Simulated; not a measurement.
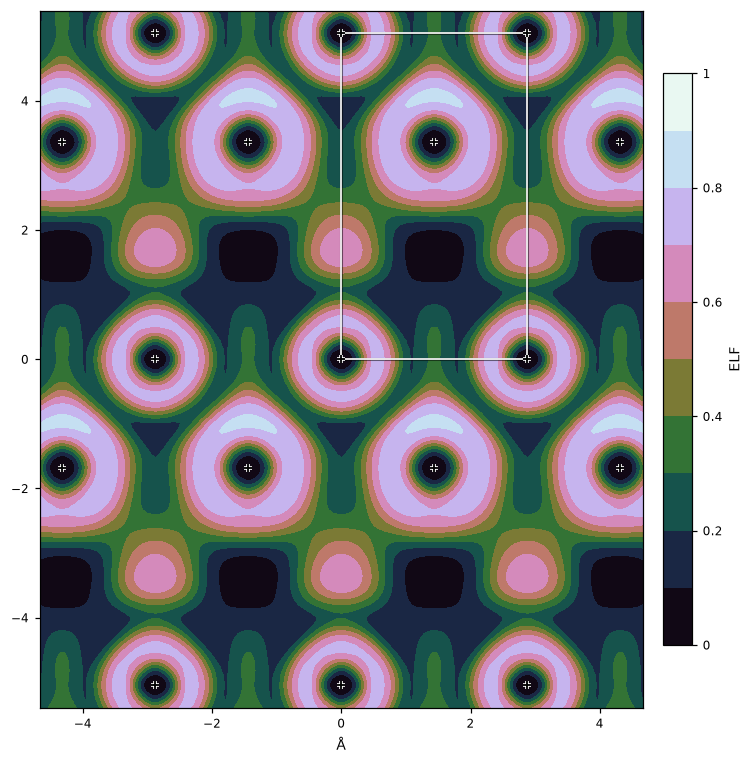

The electron localisation function on a plane through atoms (crosses mark nuclei in the plane).

These are results of DFT r2SCAN, scalar-relativistic, plane waves, PAW, not measurements.

Candidates:
A. WC, a = 2.91 Å, b = 2.91 Å, c = 2.88 Å, α = 90.00°, β = 90.00°, γ = 120.00°. Space group P-6m2; a structure from a database of computed crystals, not necessarily the ambient phase; changed on purpose from its base cell (strain along c alone, the other axes held, atoms relaxed: +1.5 %); computed pressure about −6 GPa in this cell.
B. Cu, a = 2.53 Å, b = 2.53 Å, c = 8.26 Å, α = 90.00°, β = 90.00°, γ = 120.00°. Space group P6₃/mmc; a cell that goes back to a database of computed crystals (as listed there, or changed since), not necessarily the ambient phase; computed without spin polarisation.
C. TiC, a = 3.18 Å, b = 3.18 Å, c = 4.25 Å, α = 90.00°, β = 90.00°, γ = 90.00°. Space group I4/mmm; a structure from a database of computed crystals, not necessarily the ambient phase; changed on purpose from its base cell (biaxial strain in the a-b plane, c and atoms relaxed: +4.0 %); computed pressure about −13 GPa in this cell; computed without spin polarisation.

Which candidate gave the map?

Answer. Candidate A: WC on the (110) plane of the conventional cell, which holds W and C. W–C (2.21 Å): the ELF peaks at about 0.80 in the valence shell of C, 0.7 Å from its nucleus, and is about 0.30 at the midpoint. W–W (2.88 Å): the ELF is about 0.30 at the midpoint.

Wall times: r2SCAN single point (2 atoms), 85 s; r2SCAN cell relaxation (2 runs, 4 atoms), 50 s to 5.6 min each. They ran on one thread of AMD EPYC 9R45 (Zen 5) or Intel Xeon at 2.5 GHz (Skylake/Cascade Lake). Launch command: `dft run input.yaml --threads 1 --pin off --max-ram 2560MiB --backend cpu --events-out ev --progress --plain --runs-dir out`. The times give a sense of scale, and aren't a controlled comparison. The hosts were shared, so the times are rough. The program was a development build.
